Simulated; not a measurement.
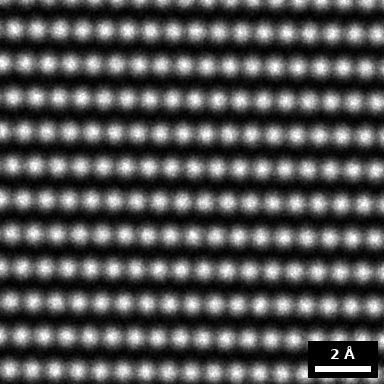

Z-contrast image of Co (Fm-3m, No. 225) along [221]. The image is simulated as a sum over atoms of Z^1.7, blurred by a 0.56 Å probe (no channelling). Shot noise was added. Atomic positions: the end point of a relaxation with the program, DFT r2SCAN, scalar-relativistic, plane waves, PAW.

### What can be read from this image?

The columns repeat on a centred rectangular net of 0.83 × 2.48 Å (plane group c2mm). All columns are alike (Co). The shortest distance between visible columns is 0.83 Å in projection. Along the beam the structure repeats every 10.54 Å (by the cell; the image doesn't show it).

Timing: the r2SCAN cell relaxation behind this took 2.5 min (wall time) on one thread (processor not recorded). The program was a development build.
